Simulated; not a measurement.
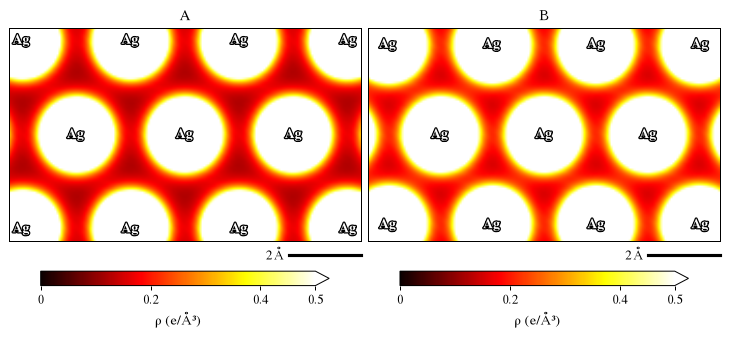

Ag. The valence charge density (pseudo) of two cells that differ in size and shape, on the (001) plane of each (indices in the axes of the calculation cell), at one length scale and on one colour scale: A has 18.7 Å³ an atom and B 17.1.

Computed with DFT PBE, scalar-relativistic, plane waves, PAW.

In a PAW calculation such maps are meaningful between the atoms, not at the nuclei.

### What does the compression do to the bonding and the properties?

From the larger cell to the smaller, one Ag–Ag contact goes from 3.02 to 2.89 Å, and the density at its midpoint from 0.17 to 0.21 e/Å³; the pressure goes from −3.3 to 4.7 GPa.

Of two timed runs behind this (PBE single point), the shorter needed 27 s of wall time and the longer 29 s, on 2 threads of Intel Xeon at 2.5 GHz (Skylake/Cascade Lake). Shared hosts; development build.
